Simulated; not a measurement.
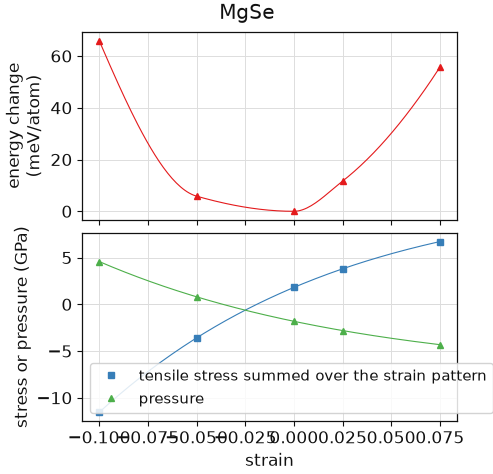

The picture above shows the energy change, tensile stress summed over the strain pattern and pressure against strain for MgSe, space group P6_3mc (No. 186).

Cell as given: a = 4.221 Å, b = 4.221 Å, c = 6.817 Å, α = 90.00°, β = 90.00°, γ = 120.00°; 4 atoms.

Computed with an electronic-structure code: homogeneous strain of a crystal along one Voigt pattern with engineering shear, fractional coordinates fixed, by plane-wave density functional theory with PAW datasets, free energies less that of the undisturbed cell, pressure positive in compression; scalar-relativistic. Level: LDA, no spin polarisation.

wave cutoff 420 eV; k mesh 9×9×4; occupations Gaussian; smearing width 0.05 eV; k shift (0, 0, 0) (mesh steps); start as given; strain pattern (0, 1, 0, 0, 0, 0) (xx yy zz yz xz xy with engineering shear).

Give the values behind the plot as a table.

```csv
strain,energy change (meV/atom),tensile stress summed over the strain pattern (GPa),pressure (GPa)
-0.100,65.98,-11.6,4.582
-0.050,5.86,-3.6,0.809
0.000,0.00,1.8,-1.813
0.025,11.65,3.8,-2.805
0.075,55.66,6.7,-4.313
```

Note: odd k mesh can miss points on the zone edge; reference crystal is not relaxed.

Timing: 5 of the runs behind this (LDA single point; inputs of 4 atoms) needed 16 to 34 s of wall time each (median 32 s), on one thread (processor not recorded). The program was a development build.
